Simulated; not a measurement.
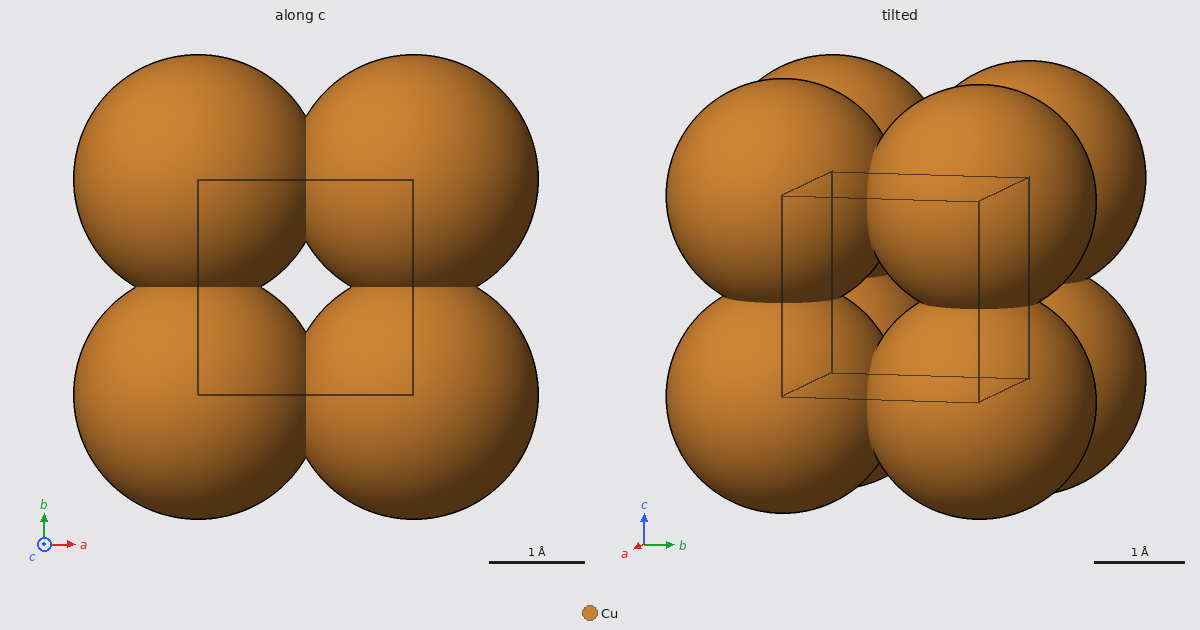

Space-filling representation of a periodic structure, projected along the c axis and slightly off an axis. The lines enclose the simulation cell; boundary atoms appear with their images.

The input file of the run:
```yaml
crystal:
  lattice:
    - [-0.7591024326, 1.5182048651, 1.5182048651]
    - [1.5182048651, -0.7591024326, 1.5182048651]
    - [1.5182048651, 1.5182048651, -0.7591024326]
  atoms:
    - { symbol: Cu, position: [0.0, 0.0, 0.0] }
basis:
  ecutwfc: 420
kpoints:
  mp_grid: { grid: [24, 24, 24] }
hamiltonian:
  xc: pbesol
scf:
  occupations: { method: gaussian, width: 0.15 }
output:
  forces: true
  stress: true
  eigenvalues: true
```
Run as:
```sh
dft run input.yaml --threads 1 --pin off --max-ram 1228MiB --backend cpu --events-out ev --progress --plain --runs-dir out
```

All computed values are from the program, DFT PBEsol, scalar-relativistic, plane waves, PAW. Settings: E_cut = 420 eV, a 24×24×24 mesh of k-points, Gaussian smearing of 0.15 eV, no spin polarisation.

Does it come out as a metal, or with a gap?

Answer. No gap: in this calculation bands cross the Fermi level.

Would the cell expand or shrink if it could?

Answer. The computed pressure is 17.1 GPa (compressed: it would expand).

The structure was taken from a structure as deposited in the Crystallography Open Database. The cell was then strained or its atoms displaced on purpose. It went into a calculation with the program.

At this level of theory the cell isn't at rest (compressed, at 17 GPa), so its distances can differ from those at equilibrium, the more so the softer the solid.

Time and hardware: a run of the PBEsol single point behind this took 3.3 s of wall time on one thread of Arm Neoverse V2, with a peak memory of 0.32 GiB. The host was shared with other jobs. The program was a development build.
